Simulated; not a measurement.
## BN: a failed or faulty run and its cure

System: BN (F-43m, 2 atoms in the cell).
Method of run 1: DFT PBE, scalar-relativistic, plane waves, PAW.

The structure derives from a Materials Project entry. Text and figures count atoms from 1; the logs count them from 0 in places.

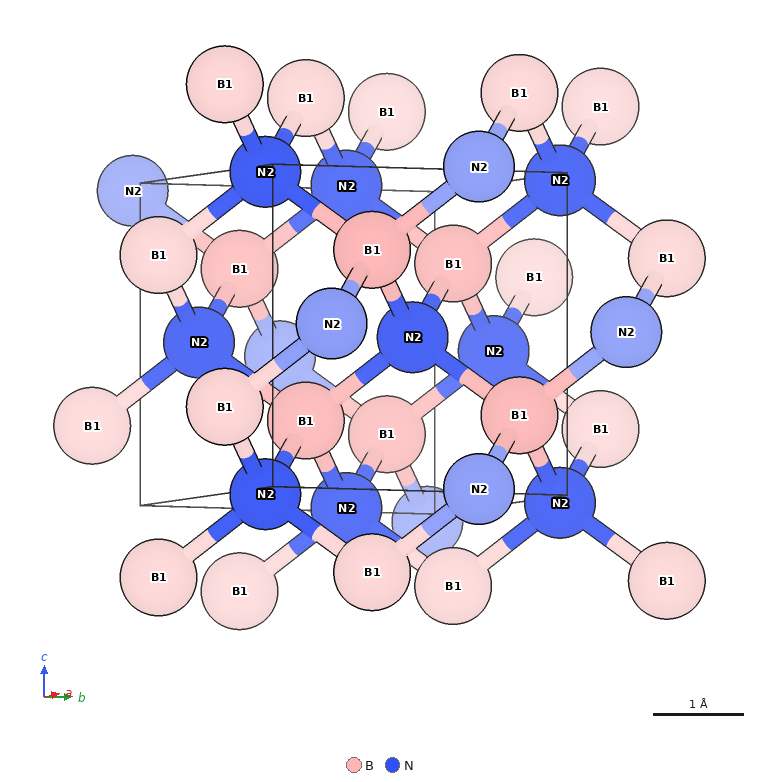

The starting structure (ball-and-stick view of the cell 4 times as large as that of the calculation, set on its symmetry axes, seen at an oblique angle; neighbours outside the cell are drawn fainter; atoms are numbered from 1 in the order of the input).

## The input, run 1
```yaml
crystal:
  lattice:
    - [0.0, 1.813001, 1.813001]
    - [1.813001, 0.0, 1.813001]
    - [1.813001, 1.813001, 0.0]
  atoms:
    - { symbol: B, position: [0.372, 0.003, 0.107] }
    - { symbol: "N", position: [1.122, 0.753, 0.857] }
basis:
  ecutwfc: 530
  ecutrho_ratio: 10
kpoints:
  mp_grid: { kspacing: 0.67 }
hamiltonian:
  xc: pbe
scf:
  occupations: { method: tetrahedron_uncorrected }
  n_extra_bands: -2
  max_iter: 82
output:
  forces: true
  stress: true
  eigenvalues: true
relax:
  adjacent_minimum: "off"
  f_tol: 0.03
  max_steps: 30
  cell: { p_target: 5 }
```

Launched with:
```bash
dft run input.yaml --threads 1 --pin off --max-ram 1331MiB --backend cpu --events-out ev --progress --plain --runs-dir out
```

Hardware: 1 CPU thread, shared host.

## Output (run 1)
```
Error: YAML parse error: error: line 18 column 18: invalid u64
  --> <input>:18:18
   |
16 | scf:
17 |   occupations: { method: tetrahedron_uncorrected }
18 |   n_extra_bands: -2
   |                  ^ invalid u64
19 |   max_iter: 82
20 | output:
   |
```

Question: What went wrong, and how is the input to be mended?

Answer: The program refused the input: “YAML parse error: error: line 18 column 18: invalid u64 --> <input>:18:18 | 16 | scf: 17 | occupations: { method: tetrahedron_uncorrected } 18 | n_extra_bands: -2 | ^ invalid u64 19 | max_iter: 82 20 | output: |”

A run of the same system that converges differs from this input as follows (lines with − go, lines with + come):
```diff
-  n_extra_bands: -2
```

## Output, shortened to warnings, some set-up lines, iterations and results (run 2)
```
Warning: relax: with tetrahedron occupations the Hellmann–Feynman forces and the energy need not agree along the walk (scf.occupations.method in the input reference, under Limitations); prefer a smearing scheme for the relaxation and re-run the relaxed geometry with tetrahedron occupations for the final energies/DOS
Basis set: ecut = 530 eV, 331 PW (Γ), exchange–correlation on 64×64×64 points (8 copies of the dense FFT grid, shifted against one another)
Symmetry: 24 space group operations
k-points: 10 of 125 (time reversal used)
Initial density: superposition of atomic densities (neutral atoms: chi_scale 0, normalization atom), corrected by the library's trained network
[...]
SCF iter   1: F=—  HF=-542.265973 eV  |F-HF|=—  |Δ(HF+E_count)|=         —  Δρ=2.57e-3  dr2=4.80e-4  ethr=1.77e-3  ⟨swp⟩=4.8  Hψ=514  notcnv=0
SCF iter   2: F=—  HF=-542.266075 eV  |F-HF|=—  |Δ(HF+E_count)|=   1.02e-4  Δρ=1.19e-3  dr2=5.66e-5  ethr=6.00e-6  ⟨swp⟩=2.5  Hψ=236  notcnv=0
SCF iter   3: F=—  HF=-542.266104 eV  |F-HF|=—  |Δ(HF+E_count)|=   2.93e-5  Δρ=5.78e-4  dr2=1.06e-5  ethr=7.08e-7  ⟨swp⟩=2.9  Hψ=149  notcnv=0
SCF iter   4: F=—  HF=-542.266127 eV  |F-HF|=—  |Δ(HF+E_count)|=   2.24e-5  Δρ=1.12e-4  dr2=3.77e-7  ethr=1.32e-7  ⟨swp⟩=2.0  Hψ=156  notcnv=0
SCF iter   5: F=-542.266128 eV  HF=-542.266128 eV  |F-HF|=1.35e-8  |Δ(HF+E_count)|=   9.45e-7  Δρ=1.39e-5  dr2=5.96e-9  ethr=4.71e-9  ⟨swp⟩=2.2  Hψ=162  notcnv=0
[... 17 lines ...]
SCF iter   3: F=—  HF=-542.263708 eV  |F-HF|=—  |Δ(HF+E_count)|=   1.19e-8  Δρ=1.22e-6  dr2=1.23e-10  ethr=1.15e-10  ⟨swp⟩=2.5  Hψ=165  notcnv=0
SCF iter   4: F=—  HF=-542.263708 eV  |F-HF|=—  |Δ(HF+E_count)|=  7.73e-12  Δρ=5.98e-7  dr2=2.86e-11  ethr=1.00e-12  ⟨swp⟩=5.6  Hψ=287  notcnv=0
SCF iter   5: F=-542.263708 eV  HF=-542.263708 eV  |F-HF|=1.36e-12  |Δ(HF+E_count)|=  5.80e-12  Δρ=1.89e-7  dr2=2.62e-12  ethr=1.00e-12  ⟨swp⟩=5.0  Hψ=260  notcnv=0
SCF 4 converged in 5 iterations: F = -542.263708 eV  dr2 = 2.62e-12
relax step   4: F+E_penalty+E_count = -542.26370843 eV  Δ(F+E_penalty+E_count) = +8.831e-6 eV  max|allowed force component| = 1.527e-16 eV/Å  Δτ_max = 0.0000 Å  P = +5.034 …
basis re-selected at this cell: Δ(F+E_penalty+E_count) = +8.831e-6 eV, ΔP = -0.003 GPa vs the last step (what re-selecting the basis moved, of the pressure what is left beyond the Pulay correction that the steps carried, after the strain that the cell walked since its last selection, with what the …
SCF converged after 5 iterations
Free energy (F): -542.263708 eV
Harris-Foulkes:  -542.263708 eV  (|F-HF|=1.36e-12)
Internal energy: -542.263708 eV  (E = F + TS)
E sigma→0 (E₀):  -542.263708 eV
Fermi energy:    11.267097 eV
--- Per-component energies (eV) ---
  E_band       = 26.937554
  E_kinetic    = 185.872756
  E_local      = -174.946093  (includes V_loc(G=0)·N_el)
  E_nonlocal   = 56.724030
  E_hartree    = 49.043862
  E_xc         = -93.481807
  E_vxc        = -116.275791  (∫ρ·V_xc dr)
  E_paw        = -206.529448  (= ΣΔE_a)
  E_vpaw       = -22.525052  (= ΣTr[D̂ρ^β])
  E_aug_tail   = -0.000000  (compensation charges beyond the density's cutoff)
  E_ewald      = -358.947007
  E_smearing   = -0.000000  (= −TS)
  E_closure    = 0.000000  (closes the sum)
  Σ components = -542.263708   (vs F -542.263708, Δ=0.00e0)
--- Forces (eV/Å), atoms counted from 1 ---
  atom   1  B     -0.00000000    -0.00000000     0.00000000
  atom   2  N      0.00000000     0.00000000    -0.00000000
  max |Σ_I F_I| component: 2.13e-16 eV/Å
--- Stress (GPa, compression-positive) ---
        5.034065      -0.000000      -0.000000
       -0.000000       5.034065       0.000000
       -0.000000       0.000000       5.034065
  P = ⅓ Tr σ = 5.0341 GPa (50.341 kbar)
--- Relaxed structure (3 steps of the walk, 3 accepted, 1 SCFs on fresh bases) ---
  F+E_penalty+E_count = -542.26370843 eV   max|allowed force component| = 1.527e-16 eV/Å   (the final SCF, on the basis selected at the relaxed cell)
  cell:  # Å, volume = 11.7550 Å³
    - [-9.553822561679215e-36, 1.8046682158156597, 1.8046682158156597]
    - [1.8046682158156597, 9.107977508800865e-34, 1.8046682158156597]
    - [1.8046682158156597, 1.8046682158156597, 1.2069662502921427e-33]
  atoms:
    - { symbol: B, position: [0.372, 0.0030000000000000304, 0.10699999999999996] }
    - { symbol: N, position: [1.1219999999999999, 0.7530000000000001, 0.857] }
```

## The two runs side by side

| quantity | run 1 | run 2 |
| --- | --- | --- |
| outcome | refused | converged |
| free energy per atom (eV) | – | −271.1319 |
| gap on the mesh (eV) | – | 4.96 |
| pressure (GPa) | – | 5.03 |
| volume per atom (Å³) | – | 5.88 |
| largest force (eV/Å) | – | 0.000 |
| SCF iterations | – | 19 |
| irreducible k-points | – | 10 |

Notes on run 2: The cell was relaxed to the target pressure of the input; what is minimised is then the enthalpy E + pV.
